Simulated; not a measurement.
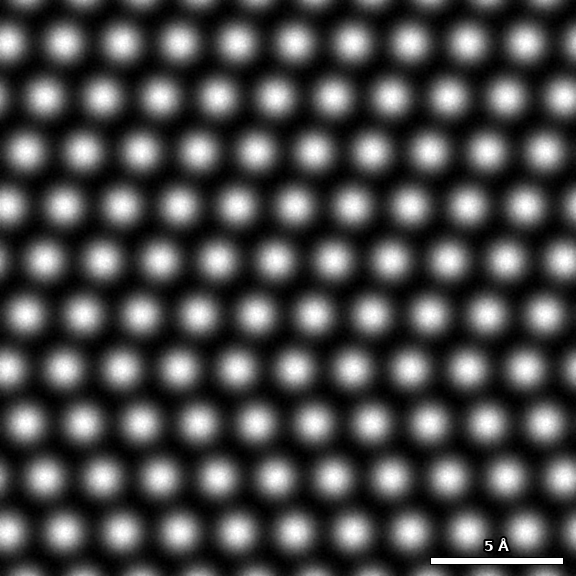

HAADF-like image of Co (Fm-3m, No. 225) along [110]. The image is simulated as a sum over atoms of Z^1.7, blurred by a 1.17 Å probe (no channelling). The probe carries 25 % of its weight in a tail 2.5 times as wide. Shot noise was added.

One planar defect was built into the perfect crystal by geometry alone, without relaxation. Host structure: the input geometry of an electronic-structure calculation (not necessarily at equilibrium).

Q: Where does the periodic pattern break, and how?

A twin boundary runs horizontally about 14 Å below the top edge. The part above it is the mirror image of the part below, so slanted rows of columns change direction there; the row on the boundary belongs to both.

The run behind this (2 atoms in its input) needed 5.5 s of wall time on 2 threads (processor not recorded). The program was a development build.
